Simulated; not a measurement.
```xyz
21
Lattice="4.2794 0.0000 0.0000 -2.1397 3.7061 0.0000 0.0000 0.0000 41.9974" Properties=species:S:1:pos:R:3 pbc="T T T"
Bi    0.0000    0.0000    6.1396
Bi    2.1397    1.2353   20.1386
Bi    0.0000    2.4707   34.1380
Bi    2.1397    1.2353    7.8594
Bi    0.0000    2.4707   21.8588
Bi    0.0000    0.0000   35.8578
Bi    0.0000    0.0000   12.1284
Bi    2.1397    1.2353   26.1278
Bi    0.0000    2.4707   40.1268
Bi    2.1397    1.2353    1.8706
Bi    0.0000    2.4707   15.8696
Bi    0.0000    0.0000   29.8690
Se    0.0000    2.4707    3.3741
Se    0.0000    0.0000   17.3735
Se    2.1397    1.2353   31.3725
Se    0.0000    2.4707   10.6249
Se    0.0000    0.0000   24.6239
Se    2.1397    1.2353   38.6233
Se    0.0000    0.0000    0.0000
Se    2.1397    1.2353   13.9990
Se    0.0000    2.4707   27.9984
```

Space group R-3m; started from the database_166 prototype, which need not be the ambient phase.

Computed with DFT r2SCAN, scalar-relativistic, plane waves, PAW.

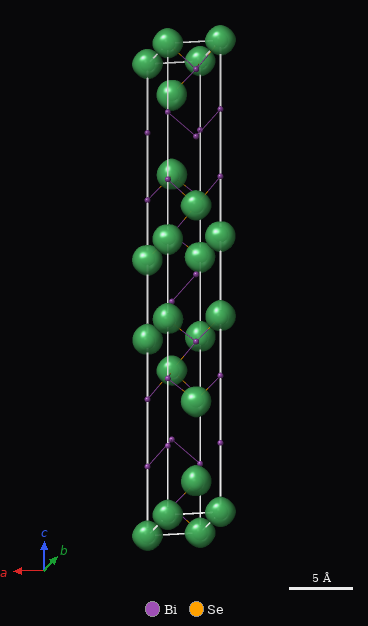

Bi$_{4}$Se$_{3}$. Isosurface of the ELF at 0.7 (green), seen at an oblique angle. Core shells and regions of very low density are left out. Sticks mark near contacts.

Where are the electrons localised?

The surface consists of nine regions wrapped around Se (the valence shell of each), counted in one cell of 21 atoms. Regions shared between cells count once.

Values along some short contacts:
Bi–Se (2.89 Å): the ELF is about 0.45 at the midpoint and 0.35 at its lowest between the atoms. Bi–Bi (3.01 Å): the ELF reaches about 0.55 near the midpoint.

The r2SCAN cell relaxation behind this (7 atoms in its input) took 3 min on 4 threads of Intel Xeon 6975P-C (Granite Rapids), with a peak memory of 2.8 GiB. Launch command: `dft run input.yaml --threads 4 --pin off --max-ram 10240MiB --backend cpu --events-out ev --progress --plain --runs-dir out`. The host was shared with other jobs. The program was a development build.
